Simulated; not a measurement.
A periodic structure is given below.

```cif
data_structure
_symmetry_space_group_name_H-M 'P 1'
_symmetry_Int_Tables_number 1
_cell_length_a 2.9178
_cell_length_b 2.9178
_cell_length_c 5.9131
_cell_angle_alpha 90.000
_cell_angle_beta 90.000
_cell_angle_gamma 120.000
_cell_volume 43.60
loop_
_atom_site_label
_atom_site_type_symbol
_atom_site_fract_x
_atom_site_fract_y
_atom_site_fract_z
_atom_site_occupancy
Ta1 Ta 0.00000 0.00000 0.00000 1
Ta2 Ta 0.00000 0.00000 0.50000 1
N1 N 0.33333 0.66667 0.25000 1
N2 N 0.66667 0.33333 0.75000 1
```

Question: Before looking at a picture, describe the arrangement of atoms.

Answer: The material is TaN. The lattice is primitive hexagonal and the space group P6_3/mmc (No. 194). Its structure type: nickel arsenide (NiAs) type. The cell comprises 2 formula units: 2 Ta, 2 N. Ta is coordinated by eight Ta and six N (2.92 to 2.96 Å to Ta, 2.24 Å to N). The neighbours of N are six Ta in a trigonal prismatic arrangement at 2.24 Å. The bonds build a three-dimensional framework.

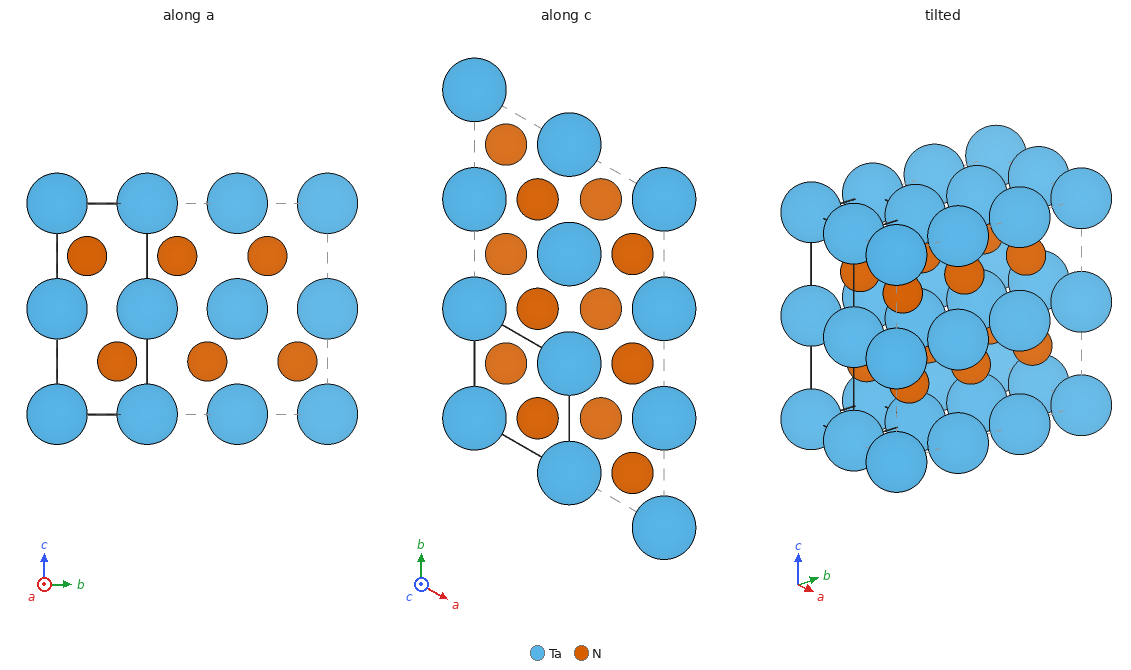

We look at a spheres-only model of the crystal along the a axis, along the c axis and slightly off an axis. 2×3×1 cells are drawn; the solid outline is the conventional unit cell.

The cell started as a structure as deposited in the Crystallography Open Database. Relaxation method: unnamed code, DFT PBE, scalar-relativistic, plane waves, PAW.

Run time: the PBE cell relaxation behind this (4 atoms in its input) took 3.1 min of wall time on 2 threads of Intel Xeon Platinum 8488C (Sapphire Rapids), with a peak memory of 0.76 GiB. Command: `dft run input.yaml --threads 2 --pin off --max-ram 5120MiB --backend cpu --events-out ev --progress --plain --runs-dir out`. The host was shared, and the program was a development build.
